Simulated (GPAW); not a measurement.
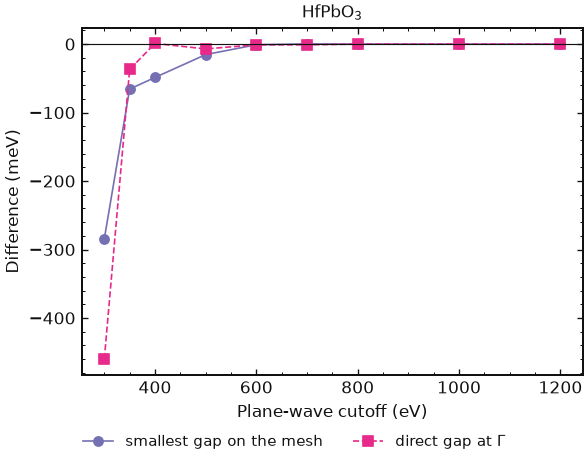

Gaps of cubic perovskite-type HfPbO₃, space group Pm-3m, 5 atoms in the cell (cubic a = 4.155 Å) as the plane-wave cutoff is raised, all else fixed. The plot shows differences from the last run. The cell is at −9 GPa in LDA. Method: LDA, the program's PAW data sets (release 1.2.1) made for this functional, no spin polarisation, no spin-orbit coupling, 5×5×5 k mesh, Fermi-Dirac smearing of 0.05 eV (GPAW 26.7.0).

Q: How well are these gaps converged with the plane-wave cutoff?

A: The smallest gap on the mesh starts −284 meV from the last run and stays within 10 meV of it from 600 eV on. The direct gap at Γ starts −460 meV from the last run and stays within 10 meV of it from 400 eV on. The approach isn't monotonic for the direct gap at Γ.

| plane-wave cutoff | smallest gap on the mesh (eV) | direct gap at Γ (eV) |
| --- | --- | --- |
| 300 eV | 2.528 | 4.049 |
| 350 eV | 2.746 | 4.472 |
| 400 eV | 2.763 | 4.510 |
| 500 eV | 2.797 | 4.502 |
| 600 eV | 2.811 | 4.508 |
| 700 eV | 2.812 | 4.508 |
| 800 eV | 2.812 | 4.509 |
| 1000 eV | 2.812 | 4.509 |
| 1200 eV | 2.812 | 4.509 |

Spin-orbit coupling is left out, which matters for Pb and Hf. HfPbO3 is cubic only at high temperature; at room temperature it is distorted.

Run times: 9 timed runs behind this took 8 to 37 s of wall time each (median 13 s), on one thread of AMD EPYC 7B13 (Zen 3). The hosts were shared with other jobs.
